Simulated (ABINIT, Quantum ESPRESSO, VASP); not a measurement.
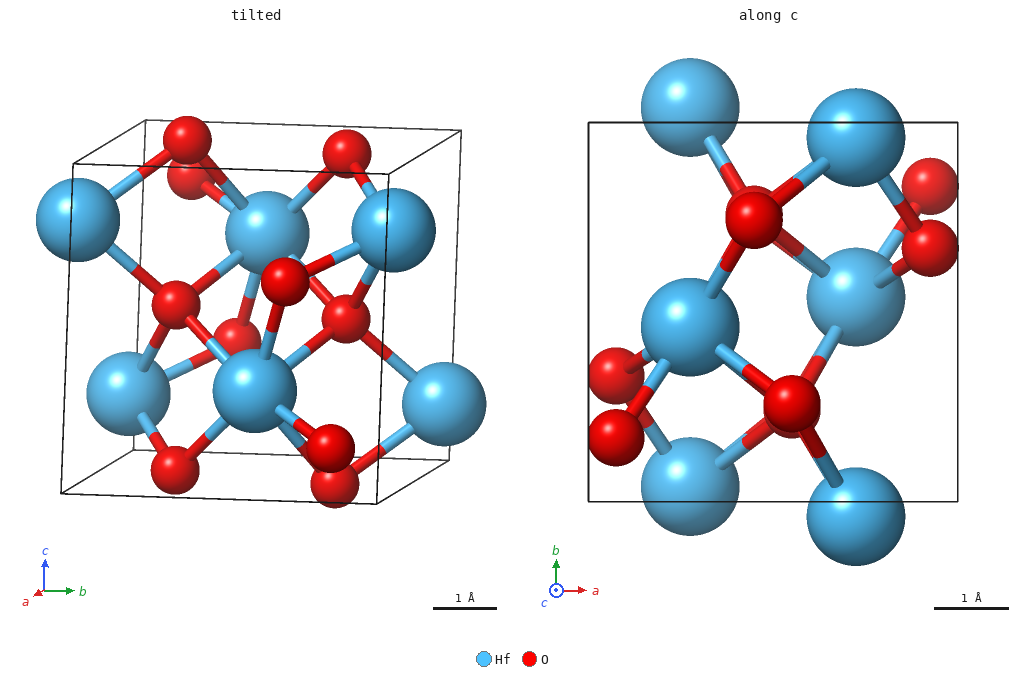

HfO2, space group P2₁/c (No. 14), a = 5.118 Å, b = 5.186 Å, c = 5.284 Å, α = 90.00°, β = 99.35°, γ = 90.00°. View slightly off an axis and along the c axis, drawn as a ball-and-stick model. Atoms at the boundary of the conventional unit cell (the box) are drawn once for each face, edge or corner they touch. The cell is a structure as deposited in the Crystallography Open Database.

One fixed geometry in three programs or potential sets. Alike in all runs: functional PBE; k mesh 5 × 5 × 5 on the run's cell of 12 atoms; occupations fermi-dirac, width 0.05 eV; no spin polarisation; no spin-orbit coupling.

| program | gap (eV) | pressure (GPa) |
| --- | --- | --- |
| Quantum ESPRESSO (SSSP 1.3 efficiency) | 4.20 | 3.9 |
| ABINIT (JTH PAW PBE v2.0) | ? | ? |
| VASP (PBE potentials, release 64 Hf_pv, O) | 4.16 | 2.7 |

Estimate the row of ABINIT (JTH PAW PBE v2.0).

A gap of 4.18 eV and a pressure of 2.9 GPa. The other rows span 4.16 to 4.20 eV and 2.7 to 3.9 GPa.

Gaps are the least found on the k-mesh; a mesh with odd divisions misses some points on the zone boundary, so where the band edges lie there the true gap is smaller. Plane-wave pressures hold the error of each finite cutoff. One further run, far from the rest for reasons not traced, is left out.

Caveat: spin-orbit coupling is left out, which shifts the gaps of compounds of heavy elements.

Wall-clock times with 12 atoms in the input: PBE single point in Quantum ESPRESSO, 5 min on 2 MPI ranks of Arm Neoverse V1. Each time covers all that its run computed. The hosts were shared, so the times are rough. The version of Quantum ESPRESSO was 7.5.
